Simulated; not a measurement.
# What a change does: single-point calculation on Co

System: Co (2 atoms in the cell).
Method of run A: DFT, PBE, PAW, plane waves, scalar-relativistic, spin-polarised.

The structure derives from an entry of the Crystallography Open Database. Text and figures count atoms from 1; the logs count them from 0 in places.

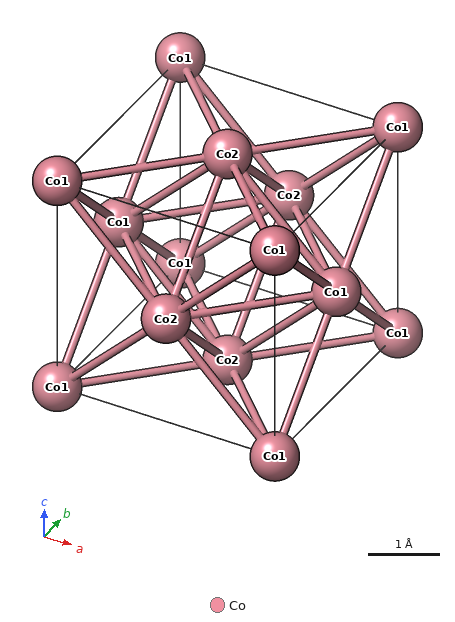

The structure (ball-and-stick view of the cell 2 times as large as that of the calculation, set on its symmetry axes, seen at an oblique angle; atoms are numbered from 1 in the order of the input). Near neighbours in the crystal (not all of them lie inside the picture): Co has 12 Co at 2.52 Å.

The input, run A:
```yaml
crystal:
  lattice:
    - [0.0, -1.7795, -1.7795]
    - [-3.559, -1.7795, -1.7795]
    - [0.0, 1.7795, -1.7795]
  atoms:
    - { symbol: Co, position: [0.0, 0.0, 0.0], spin: 3.0 }
    - { symbol: Co, position: [0.0, 0.5, 0.5], spin: -3.0 }
magnetization:
  spin_polarized: true
hamiltonian:
  xc: pbe
  pseudopotentials: { kind: paw }
basis:
  ecutwfc: 420
kpoints:
  mp_grid: { grid: [14, 8, 11] }
scf:
  occupations: { method: fermi_dirac, width: 0.05 }
output:
  forces: true
  stress: true
```

Hardware: 2 threads of an x86-64 CPU, shared host.

Output, shortened to warnings, some set-up lines, iterations and results (run A):
```
Warning: crystal.symmetry: narrowed to the stabiliser of the k-point mesh — unitary ops 16 → 4; excluded 12 operations that carry a point of the 14×8×11 mesh (shift [0, 0, 0]) off the mesh (the run samples exactly the mesh kpoints.mp_grid names, as under crystal.symmetry.detect: false, and its converged state has the mesh's symmetry, not the crystal's; ε∞, the Born charges and the force constants …
WARN: the starting moments were not kept: 1 of 2 ended reversed and 1 kept their direction, counting a site from 0.1 of the cell's largest site moment. The largest reversed, site 0 (counted from 0, in the order of the report's site_moments_mub), started with +3.0 μB and closes at -1.7e0 μB in its sphere. The starting moments cancel, and the net magnetisation is 3.4e0 μB in size, over 0.1 of its …
Basis set: ecut = 420 eV, 451 PW (Γ), exchange–correlation on 36×60×36 points (8 copies of the dense FFT grid, shifted against one another)
Symmetry: 4 space group operations
k-points: 348 of 1232
Initial density: superposition of atomic densities (chi_scale 0.1, normalization cell)
[...]
SCF iter   1: F=—  HF=-10252.058733 eV  |F-HF|=—  |Δ(HF+E_count)|=         —  Δρ=2.06e-1 (↑2.06e-1 ↓2.06e-1)  dr2=2.35e0  dr2_m=7.80e0  M=0.000 μB ∫|m|=2.923 μB  β_m=0.30  …
SCF iter   2: F=—  HF=-10250.856388 eV  |F-HF|=—  |Δ(HF+E_count)|=    1.20e0  Δρ=1.31e-1 (↑1.31e-1 ↓1.31e-1)  dr2=1.33e-1  dr2_m=3.50e0  M=0.000 μB ∫|m|=2.972 μB  β_m=0.53  …
SCF iter   3: F=—  HF=-10252.329217 eV  |F-HF|=—  |Δ(HF+E_count)|=    1.47e0  Δρ=1.12e-1 (↑1.12e-1 ↓1.12e-1)  dr2=1.64e0  dr2_m=1.89e0  M=0.000 μB ∫|m|=2.124 μB  β_m=0.49  …
SCF iter   4: F=—  HF=-10251.778584 eV  |F-HF|=—  |Δ(HF+E_count)|=   5.51e-1  Δρ=1.67e-2 (↑1.67e-2 ↓1.67e-2)  dr2=3.58e-2  dr2_m=3.93e-2  M=0.000 μB ∫|m|=1.840 μB  β_m=0.75  …
SCF iter   5: F=—  HF=-10251.780301 eV  |F-HF|=—  |Δ(HF+E_count)|=         —  Δρ=2.54e-2 (↑2.54e-2 ↓2.54e-2)  dr2=3.72e-3  dr2_m=1.30e-1  M=0.000 μB ∫|m|=1.131 μB  β_m=0.75  …
[... 24 lines ...]
SCF 2 converged in 8 iterations: F = -10252.266094 eV  dr2 = 3.42e-9
SCF iter   1: F=—  HF=-10252.266094 eV  |F-HF|=—  |Δ(HF+E_count)|=         —  Δρ=3.62e-6 (↑3.62e-6 ↓9.07e-7)  dr2=3.42e-9  dr2_m=5.68e-10  M=-3.350 μB ∫|m|=3.661 μB  β_m=0.30 …
SCF iter   2: F=—  HF=-10252.266094 eV  |F-HF|=—  |Δ(HF+E_count)|=   5.29e-9  Δρ=2.48e-5 (↑2.48e-5 ↓4.34e-6)  dr2=1.67e-7  dr2_m=2.17e-8  M=-3.350 μB ∫|m|=3.661 μB  β_m=0.17  …
SCF iter   3: F=-10252.266094 eV  HF=-10252.266094 eV  |F-HF|=1.69e-10  |Δ(HF+E_count)|=   5.42e-9  Δρ=9.95e-7 (↑9.95e-7 ↓3.84e-7)  dr2=2.11e-10  dr2_m=6.93e-11  M=-3.350 μB …
SCF 3 converged in 3 iterations: F = -10252.266094 eV  dr2 = 2.11e-10
the run went on to a lower state, not held to the crystal's whole symmetry: an SCF along what the orbitals of the run's state read of its open shells (or to have them read: on a GPU, or by another smearing), with the run's symmetry operations kept and the antiferromagnet's anti-translation given …
WARN: the starting moments were not kept: 1 of 2 ended reversed and 1 kept their direction, counting a site from 0.1 of the cell's largest site moment. The largest reversed, site 0 (counted from 0, in the order of the report's site_moments_mub), started with +3.0 μB and closes at -1.7e0 μB in its …
SCF converged after 3 iterations
Magnetization: -3.3496 μB (15.3252 up, 18.6748 down)
Absolute magnetization: 3.6613 μB (∫|ρ↑−ρ↓|, with the PAW one-centre terms)
Spin contamination: 0.0560 ħ² per cell (⟨S²⟩ above its minimum at these occupations)
Per-site moments (μB) at R_I (Å): [(-1.745968830997518, 1.0380946266252056), (-1.7459727532530032, 1.0380946266252056)]
Free energy (F): -10252.266094 eV
Harris-Foulkes:  -10252.266094 eV  (|F-HF|=1.69e-10)
Internal energy: -10252.245704 eV  (E = F + TS)
E sigma→0 (E₀):  -10252.255899 eV
Entropy (-TS):   -0.020390 eV (-10.195 meV/atom)
Fermi energy:    17.983752 eV
--- Per-component energies (eV) ---
  E_band       = -514.867763
  E_kinetic    = 904.821330
  E_local      = -5772.114734  (includes V_loc(G=0)·N_el)
  E_nonlocal   = 908.531726
  E_hartree    = 2414.821760
  E_xc         = -317.175475
  E_vxc        = -409.230818  (∫ρ·V_xc dr)
  E_paw        = -3030.104231  (= ΣΔE_a)
  E_vpaw       = -976.518723  (= ΣTr[D̂ρ^β])
[...]
```

Run B used a changed input.

The two runs side by side:

| quantity | run A | run B |
| --- | --- | --- |
| outcome | converged | converged |
| free energy per atom (eV) | −5126.1330 | −5126.1330 |
| energy per atom, smearing taken to zero (eV) | −5126.1279 | −5126.1279 |
| net moment of the cell (μB) | −3.35 | 3.35 |
| absolute moment of the cell (μB) | 3.66 | 3.66 |
| pressure (GPa) | −6.33 | −6.32 |
| largest force (eV/Å) | 0.000 | 0.000 |
| irreducible k-points | 348 | 348 |
| plane waves at Γ | 451 | 451 |
| SCF iterations | – | 10 |
| wall time (shared host) | 64 s | 8.7 s |

What was changed in the input?

The change (lines with − go, lines with + come):
```diff
-    - { symbol: Co, position: [0.0, 0.5, 0.5], spin: -3.0 }
+    - { symbol: Co, position: [0.0, 0.5, 0.5], spin: 3.0 }
```

The energy is the same within 0.01 meV per atom. The net moment of the cell goes from −3.35 to 3.35 μB.

Output, shortened to warnings, some set-up lines, iterations and results (run B):
```
Warning: crystal.symmetry: narrowed to the stabiliser of the k-point mesh — unitary ops 32 → 8; excluded 24 operations that carry a point of the 14×8×11 mesh (shift [0, 0, 0]) off the mesh (the run samples exactly the mesh kpoints.mp_grid names, as under crystal.symmetry.detect: false, and its converged state has the mesh's symmetry, not the crystal's; ε∞, the Born charges and the force constants …
Basis set: ecut = 420 eV, 451 PW (Γ), exchange–correlation on 36×60×36 points (8 copies of the dense FFT grid, shifted against one another)
Symmetry: 8 space group operations
k-points: 348 of 1232
Initial density: superposition of atomic densities (chi_scale 0.1, normalization cell)
[...]
SCF iter   1: F=—  HF=-10251.942038 eV  |F-HF|=—  |Δ(HF+E_count)|=         —  Δρ=1.67e-1 (↑1.67e-1 ↓6.01e-2)  dr2=2.13e0  dr2_m=2.41e0  M=3.792 μB ∫|m|=3.943 μB  β_m=0.30  …
SCF iter   2: F=—  HF=-10251.176930 eV  |F-HF|=—  |Δ(HF+E_count)|=   7.65e-1  Δρ=8.70e-2 (↑8.70e-2 ↓6.64e-2)  dr2=1.42e-1  dr2_m=1.19e0  M=3.732 μB ∫|m|=3.920 μB  β_m=0.49  …
SCF iter   3: F=—  HF=-10252.113386 eV  |F-HF|=—  |Δ(HF+E_count)|=   9.36e-1  Δρ=5.69e-2 (↑5.69e-2 ↓1.84e-2)  dr2=2.59e-1  dr2_m=2.63e-1  M=3.529 μB ∫|m|=3.790 μB  β_m=0.50  …
SCF iter   4: F=—  HF=-10252.247278 eV  |F-HF|=—  |Δ(HF+E_count)|=   1.34e-1  Δρ=1.34e-2 (↑4.55e-3 ↓1.34e-2)  dr2=3.94e-2  dr2_m=4.68e-3  M=3.387 μB ∫|m|=3.698 μB  β_m=0.75  …
SCF iter   5: F=—  HF=-10252.260148 eV  |F-HF|=—  |Δ(HF+E_count)|=   1.29e-2  Δρ=1.23e-2 (↑3.57e-3 ↓1.23e-2)  dr2=2.86e-2  dr2_m=5.13e-3  M=3.327 μB ∫|m|=3.641 μB  β_m=0.64  …
SCF iter   6: F=—  HF=-10252.265100 eV  |F-HF|=—  |Δ(HF+E_count)|=   4.95e-3  Δρ=4.44e-3 (↑1.26e-3 ↓4.44e-3)  dr2=3.62e-3  dr2_m=6.98e-4  M=3.341 μB ∫|m|=3.653 μB  β_m=0.82  …
SCF iter   7: F=—  HF=-10252.266043 eV  |F-HF|=—  |Δ(HF+E_count)|=   9.43e-4  Δρ=1.02e-3 (↑3.23e-4 ↓1.02e-3)  dr2=2.17e-4  dr2_m=3.28e-5  M=3.348 μB ∫|m|=3.659 μB  β_m=0.91  …
SCF iter   8: F=—  HF=-10252.266094 eV  |F-HF|=—  |Δ(HF+E_count)|=   5.08e-5  Δρ=1.64e-4 (↑3.64e-5 ↓1.64e-4)  dr2=4.78e-6  dr2_m=1.16e-6  M=3.349 μB ∫|m|=3.660 μB  β_m=0.91  …
SCF iter   9: F=—  HF=-10252.266094 eV  |F-HF|=—  |Δ(HF+E_count)|=   2.68e-7  Δρ=9.37e-6 (↑6.85e-6 ↓9.37e-6)  dr2=1.86e-9  dr2_m=1.30e-8  M=3.350 μB ∫|m|=3.661 μB  β_m=0.96  …
SCF iter  10: F=-10252.266094 eV  HF=-10252.266094 eV  |F-HF|=5.75e-9  |Δ(HF+E_count)|=   5.04e-9  Δρ=4.51e-6 (↑4.51e-6 ↓3.70e-6)  dr2=7.04e-9  dr2_m=1.46e-10  M=3.350 μB …
SCF 1 converged in 10 iterations: F = -10252.266094 eV  dr2 = 7.04e-9
SCF converged after 10 iterations
Magnetization: 3.3496 μB (18.6748 up, 15.3252 down)
Absolute magnetization: 3.6613 μB (∫|ρ↑−ρ↓|, with the PAW one-centre terms)
Spin contamination: 0.0560 ħ² per cell (⟨S²⟩ above its minimum at these occupations)
Per-site moments (μB) at R_I (Å): [(1.7459693521401942, 1.0380946266252056), (1.7459693521401938, 1.0380946266252056)]
Free energy (F): -10252.266094 eV
Harris-Foulkes:  -10252.266094 eV  (|F-HF|=5.75e-9)
Internal energy: -10252.245704 eV  (E = F + TS)
E sigma→0 (E₀):  -10252.255899 eV
Entropy (-TS):   -0.020390 eV (-10.195 meV/atom)
Fermi energy:    17.983707 eV
--- Per-component energies (eV) ---
  E_band       = -514.869428
  E_kinetic    = 904.821317
  E_local      = -5772.121887  (includes V_loc(G=0)·N_el)
  E_nonlocal   = 908.533999
  E_hartree    = 2414.827503
  E_xc         = -317.175244
  E_vxc        = -409.230511  (∫ρ·V_xc dr)
  E_paw        = -3030.105312  (= ΣΔE_a)
  E_vpaw       = -976.519254  (= ΣTr[D̂ρ^β])
  E_aug_tail   = 0.000122  (compensation charges beyond the density's cutoff)
  E_ewald      = -5361.026203
  E_smearing   = -0.020390  (= −TS)
  E_closure    = -0.000000  (closes the sum)
  Σ components = -10252.266094   (vs F -10252.266094, Δ=0.00e0)
--- Forces (eV/Å), atoms counted from 1 ---
  atom   1  Co     0.00000000     0.00000000     0.00000000
  atom   2  Co     0.00000000     0.00000000    -0.00000000
  max |Σ_I F_I| component: 1.77e-29 eV/Å
--- Stress (GPa, compression-positive) ---
       -6.373081      -0.096567      -0.096567
       -0.096564      -6.300899       0.195161
       -0.096564       0.195161      -6.300899
  P = ⅓ Tr σ = -6.3250 GPa (-63.250 kbar)
```

For both runs: The cell is under a tension of 6.3 GPa at this level, so it is not at its equilibrium volume. For run A: Warnings: some starting moments were not kept; the k-point mesh lowers the symmetry that the run can use. For run B: Warnings: the k-point mesh lowers the symmetry that the run can use.
